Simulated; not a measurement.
Te2Ru

Space group Pnnm; the calculation finds a residual pressure of about 4 GPa at this fixed cell.

Input

```
crystal:
  lattice:
    - [5.2915, 0.0, 0.0]
    - [0.0, 6.4043, 0.0]
    - [0.0, 0.0, 4.0118]
  atoms:
    - { symbol: Te, position: [0.2181, 0.3676, 0.0] }
    - { symbol: Te, position: [0.7819, 0.6324, 0.0] }
    - { symbol: Te, position: [0.7181, 0.1324, 0.5] }
    - { symbol: Te, position: [0.2819, 0.8676, 0.5] }
    - { symbol: Ru, position: [0.0, 0.0, 0.0] }
    - { symbol: Ru, position: [0.5, 0.5, 0.5] }
basis:
  ecutwfc: 420
  fft_grid_basis: typed
kpoints:
  mp_grid: { grid: [6, 4, 6] }
hamiltonian:
  xc: pbe
  pseudopotentials: { kind: paw }
scf:
  occupations: { method: gaussian, width: 0.05 }
output:
  forces: true
  stress: true
  eigenvalues: true
  bader: true
  write_density: true
  volumetric_format: npy
  elf: true
```

Launched as:

```sh
dft run input.yaml --threads 2 --pin off --max-ram 4096MiB --backend cpu --events-out ev --progress --plain --runs-dir out
```

The picture shows the conventional cell (a = 5.29 Å, b = 6.40 Å, c = 4.01 Å, α = 90.00°, β = 90.00°, γ = 90.00°).

Method: DFT PBE, scalar-relativistic, plane waves, PAW.

Question: Predict the deformation density (crystal less neutral atoms): where will charge gather?

Answer: Ru–Te (2.62 Å): Δρ is +0.09 e/Å³ at the midpoint, where it peaks: covalent bond charge.
Te–Te (2.86 Å): Δρ is +0.08 e/Å³ at the midpoint, where it peaks: covalent bond charge.
Over the whole cell, outside the masked cores, the largest gain, 0.1 e/Å³, lies 1.2 Å from a tellurium nucleus and 1.5 Å from a ruthenium one, and the largest loss lies at the edge of the masked core of Ru.
In all about 0.30 e an atom is rearranged against the free atoms.
Bader charges: Te +0.07 and Ru −0.14 e.

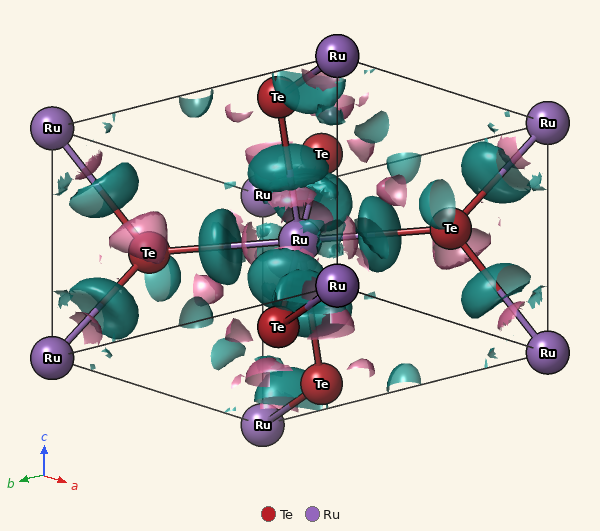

Computed deformation density: teal surfaces at +0.05 and pink ones at −0.05 e/Å³, in the conventional cell seen at an oblique angle (the regions close to the nuclei are left out).

Cores are masked to 0.9 Å (Te) and 0.9 Å (Ru).

In a PAW calculation such maps are meaningful between the atoms, not at the nuclei.

Run time: a run of the calculation behind this (6 atoms in its input) took 47 s of wall time on 2 threads of Intel Xeon Platinum 8259CL (Skylake/Cascade Lake), with a peak memory of 0.63 GiB. The host was shared, so the time is rough. The program was a development build.
